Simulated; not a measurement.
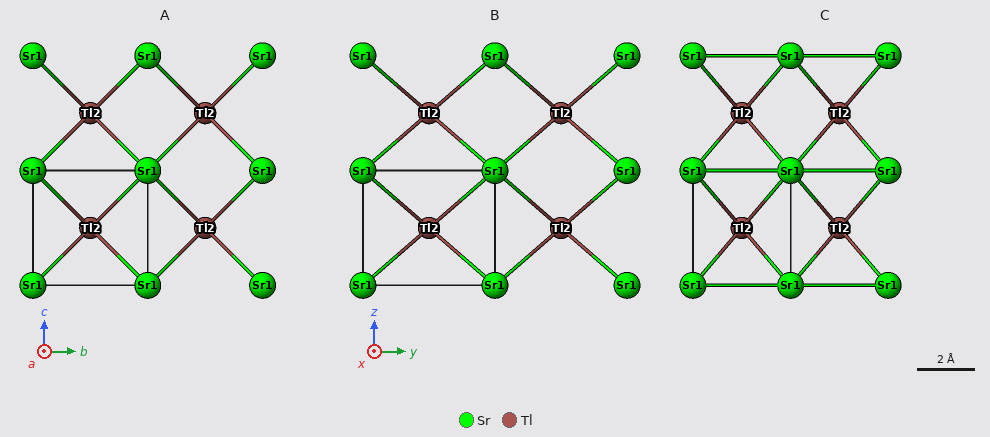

A crystal of SrTl (Pm-3m): the cell is strained along y alone, with the atoms kept at their fractional coordinates. x, y and z are the Cartesian axes of the input. A ball-and-stick model of the cell of the calculation, repeated 2 × 2 × 2 with one cell outlined, seen along the a axis.

All numbers below come from DFT PBEsol, scalar-relativistic, plane waves, PAW. (plane-wave cutoff 420 eV; k-point mesh 12 × 12 × 12; occupations gaussian; smearing width 0.15 eV; no spin polarisation). Energies (free energies at the smearing named) are counted from the cell as listed in its source, which wasn't relaxed.

Order these geometries by energy, lowest first.

Lowest first: A (the strain 0.00, 0.0 meV/atom), B (the strain 0.15, 81.1 meV/atom), C (the strain −0.15, 122.0 meV/atom). Over the whole scan: the lowest computed point lies at the strain 0.00 (0.0 meV/atom). The distortion takes the space group from Pm-3m to P4/mmm. At the strain −0.15 the cell of the drawing goes b 4.032 → 3.427 Å.

Timing: 10 of the runs behind this (PBEsol single point; inputs of 2 atoms) needed 7.2 to 15 s of wall time each (median 12 s), on one thread of Arm Neoverse V1. The hosts were shared, so the times are rough. The program was a development build.
